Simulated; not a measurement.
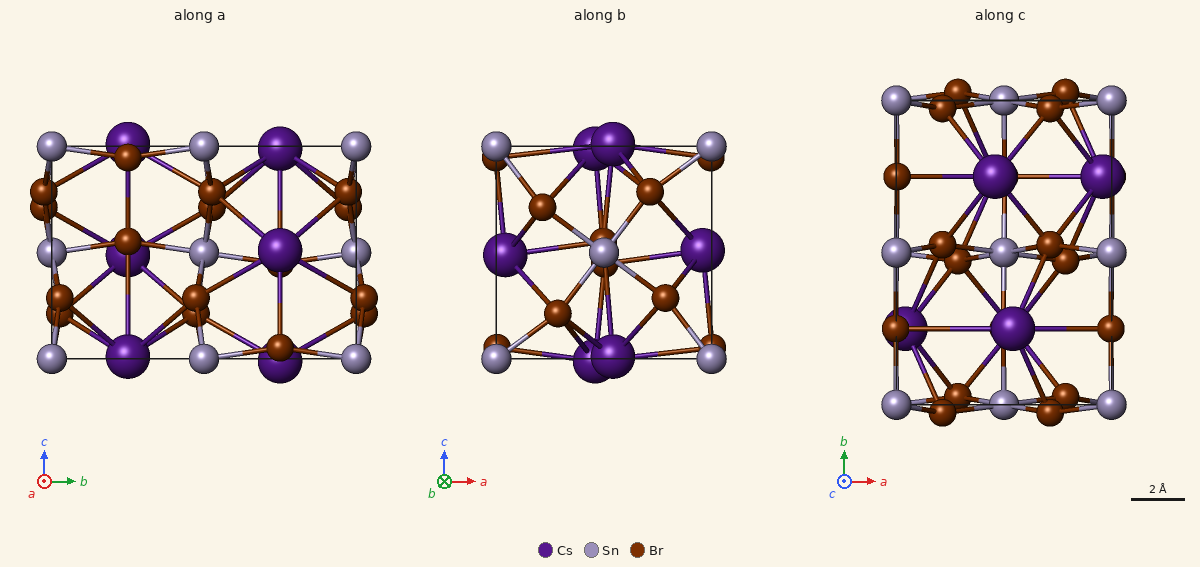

The image is a ball-and-stick drawing of a crystal, viewed along the a axis, along the b axis and along the c axis. Atoms at the boundary of the conventional unit cell (the box) are drawn once for each face, edge or corner they touch.

Lattice: a = 8.25 Å, b = 11.66 Å, c = 8.14 Å, α = 90.00°, β = 90.00°, γ = 90.00°.

The composition is CsSnBr₃.

**What space-group symmetry does the structure have?**

Pnma (No. 62), with Cs on 4c, Sn on 4a, Br on 4c and Br on 8d.

**To which atoms is each Sn bonded?**

Six Br in an octahedral arrangement at about 2.9 Å.

**How far does the bonding extend?**

The bonds build a three-dimensional framework.

Origin of the cell: a structure listed in the Materials Project. Earlier steps of the study may have refined or changed the cell and positions. A calculation with the program used it as input.

Time and hardware: the PBE0 single point behind this (20 atoms in its input) needed 95 s of wall time on one NVIDIA H100 GPU, with 4 threads of AMD EPYC 7R13 (Zen 3). The host was shared with other jobs. The program was a development build.
